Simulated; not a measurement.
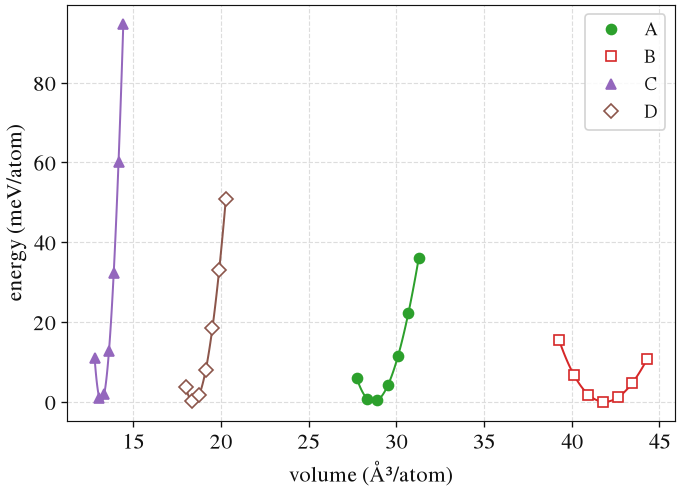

Plotted: energy against volume, with one curve for each compound, for PbI₂, SiTe₂, Ta₂N and TiS₂ (all in space group P-3m1 (No. 164)). The labels are replaced by letters.

Calculation: all-electron LAPW DFT, no spin polarisation; energies at scaled volumes of the given cell, shape and fractions fixed, counted from the fit's minimum, third-order Birch-Murnaghan fit. Level: PBEsol.

occupations Fermi–Dirac; smearing width 0.05 eV; potentials all electron LAPW, scalar relativistic.

> Which letter stands for which compound?

A: SiTe2; B: PbI2; C: Ta2N; D: TiS2.

Caveats: spin-orbit coupling left out, heavy elements (PbI2); the atomic fractions, and in a volume scan the shape, are frozen while scaling, which makes layered, chain and framework solids too stiff.

Time and hardware: 4 timed runs behind this (PBEsol equation of state; inputs of 3 atoms) needed 41 s to 3.6 min of wall time each, on 2 threads of AMD EPYC 7R43 (Zen 3) or Arm Neoverse V1. The hosts were shared, and the program was a development build.
